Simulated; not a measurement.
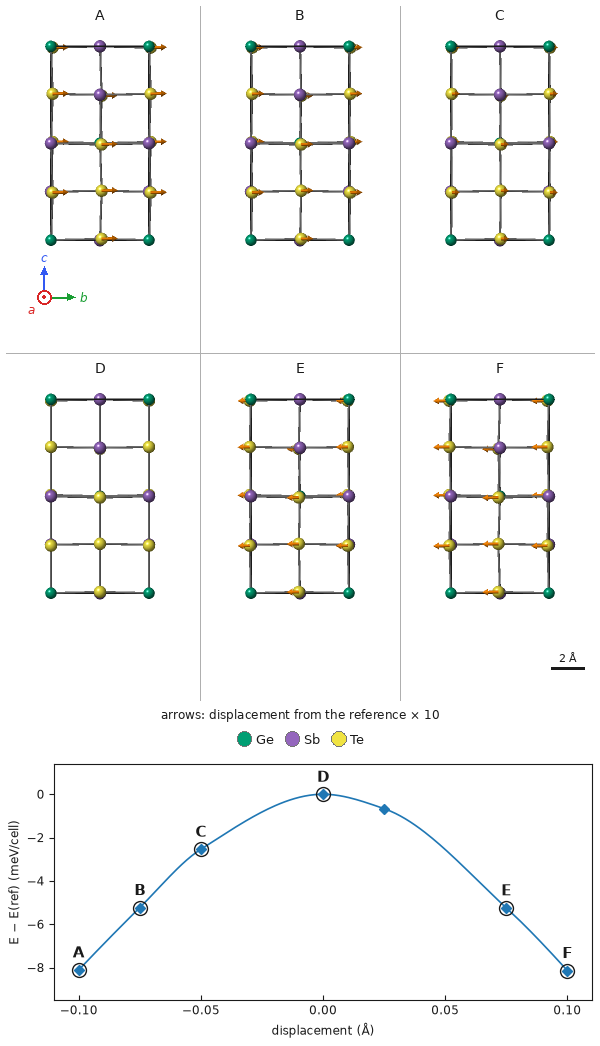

Energy scan for crystalline GeSb₂Te₄ (I-4m2), in which the whole Te sublattice is shifted rigidly, towards the nearest copy of atom 1 (Ge) at 3.008 Å, all else fixed. The lettered frames are marked on the plot. The picture is a ball-and-stick view of the conventional cell (2 times the calculation's cell), seen along the a axis. Orange arrows: displacements from the reference. Lengths and directions refer to the drawn axes.

Method: DFT PBEsol, scalar-relativistic, plane waves, PAW. (plane-wave cutoff 420 eV; k-point mesh 10 × 10 × 10; occupations gaussian; smearing width 0.15 eV; no spin polarisation). Energies (free energies at the smearing named) are counted from the relaxed crystal.

Q: Read off the main features of the energy profile.

A: The lowest computed point lies at the displacement −0.10 Å and 0.10 Å (−8.1 meV/cell). A local maximum lies at 0.00 Å (0.0 meV/cell). The energy is still falling at the end of the range, so the minimum along this coordinate lies there or beyond. The end points stand at −8.1 meV/cell (−0.10 Å) and −8.1 meV/cell (0.10 Å). The reference isn't the lowest point: the distortion gains at least 8.1 meV/cell. The distortion takes the space group from I-4m2 to Cm.

The computed points:

```
displacement (Å)  E − E(ref) (meV/cell)
          −0.100                   −8.1
          −0.075                   −5.2
          −0.050                   −2.5
           0.000                    0.0
           0.025                   −0.7
           0.075                   −5.2
           0.100                   −8.1
```

Cost: 7 of the runs behind this (PBEsol single point; inputs of 7 atoms) needed 41 to 78 s of wall time each (median 75 s), on 2 threads of Intel Xeon 6975P-C (Granite Rapids). Launch command: `dft run input.yaml --threads 2 --pin off --max-ram 5120MiB --backend cpu --events-out ev --progress --plain --runs-dir out`. The hosts were shared, and the program was a development build.
